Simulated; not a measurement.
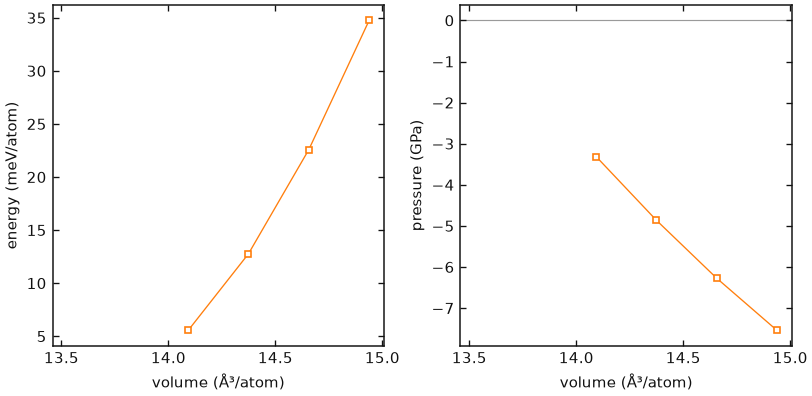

Plotted: energy and pressure against volume for ThH₂, space group I4/mmm (No. 139).

The given structure:
```
Th H
1.0
    -2.05000    2.05000    2.51500
     2.05000   -2.05000    2.51500
     2.05000    2.05000   -2.51500
Th H
1 2
Direct
  0.00000 0.00000 0.00000
  0.25000 0.75000 0.50000
  0.75000 0.25000 0.50000
```

Computed with an electronic-structure code: plane-wave DFT, no spin polarisation; energies at scaled volumes of the given cell, shape and fractions fixed, counted from the fit's minimum, third-order Birch-Murnaghan fit. Level: PBE.

k mesh 9×9×9; occupations Fermi–Dirac; smearing width 0.05 eV; potentials built-in PAW; wave cutoff 420 eV; density cutoff 1680 eV.

The points at volume 13.53 Å³/atom and 13.81 Å³/atom are left out of the plot. What values does the calculation give there?

```csv
volume (Å³/atom),energy (meV/atom),pressure (GPa)
13.53,0.04,0.29
13.81,1.22,-1.60
```

Limits of the calculation: the fit and the printed pressures may not fully agree, or the minimum may lie near the end of the range; spin-orbit coupling left out, heavy elements; the atomic fractions, and in a volume scan the shape, are frozen while scaling, which makes layered, chain and framework solids too stiff.

Time and hardware: the PBE equation of state behind this (3 atoms in its input) took 8.5 s of wall time on 2 threads of Arm Neoverse V1. The host was shared with other jobs. The program was a development build.
